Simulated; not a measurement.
```cif
data_structure
_symmetry_space_group_name_H-M 'P 1'
_symmetry_Int_Tables_number 1
_cell_length_a 3.0816
_cell_length_b 3.0816
_cell_length_c 3.0816
_cell_angle_alpha 60.000
_cell_angle_beta 60.000
_cell_angle_gamma 60.000
_cell_volume 20.69
loop_
_atom_site_label
_atom_site_type_symbol
_atom_site_fract_x
_atom_site_fract_y
_atom_site_fract_z
_atom_site_occupancy
Si1 Si 0.00428 0.02300 0.99720 1
C1 C 0.73004 0.78305 0.74190 1
```

Space group P1; changed on purpose from its base cell (atoms moved at random by about 0.05 A); not relaxed (largest force 1.5 eV/Å); computed pressure about 4 GPa in this cell.

Theory: Kohn-Sham DFT of a periodic cell, PBE, built-in PAW.

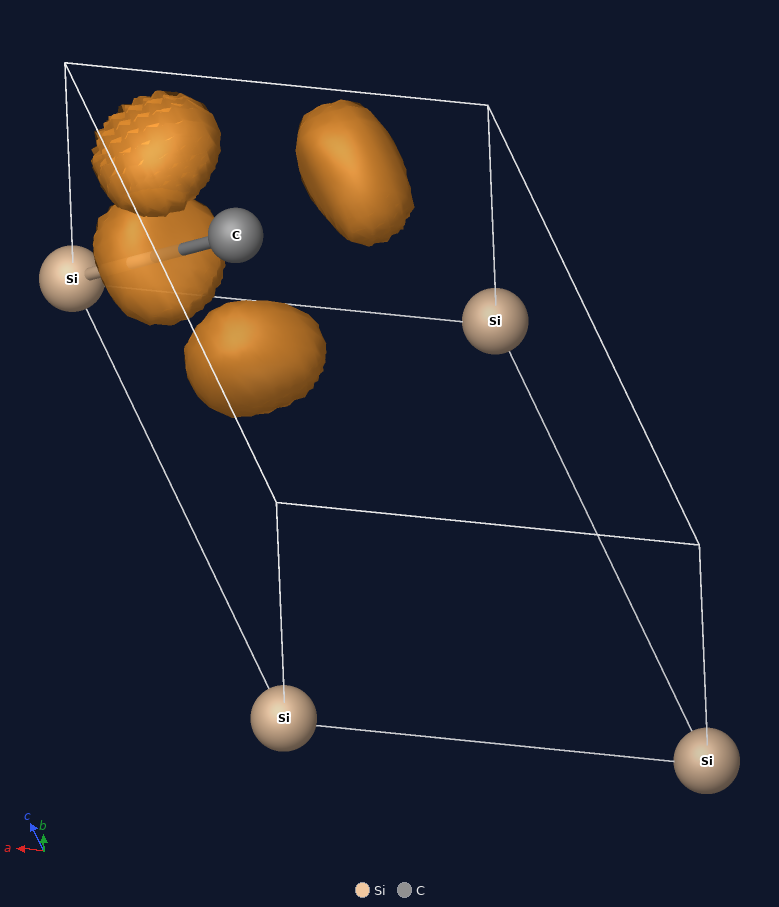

SiC. Isosurface of the ELF at 0.85 (orange), seen at an oblique angle. Only the valence region is drawn (cores and ρ < 0.01 e/Å³ removed). Sticks mark near contacts.

In a PAW calculation such maps are meaningful between the atoms, not at the nuclei.

Q: Describe the localisation domains.

A: The surface consists of four regions between bonded C–Si atoms (shared pairs), counted in one cell of 2 atoms. Regions shared between cells count once.

Values along some short contacts:
Si–C (1.83 Å): the ELF peaks at about 0.95 between the atoms, as expected for localised, covalent bonding. Si–C (1.88 Å): the ELF peaks at about 0.95 between the atoms (localised, covalent bonding).

Q: Does the calculation make it a metal, or give it a gap?

A: It is gapped, with a Kohn–Sham gap of 1.0 eV at the computed k-points, an upper bound to the gap of this method.

Time and hardware: a run of the PBE single point behind this (2 atoms in its input) needed 9.6 s on one thread of Intel Xeon at 2.3 GHz, with a peak memory of 0.44 GiB. Command: `dft run input.yaml --threads 1 --pin off --max-ram 3584MiB --backend cpu --events-out ev --progress --plain --runs-dir out`. The host was shared, and the program was a development build.
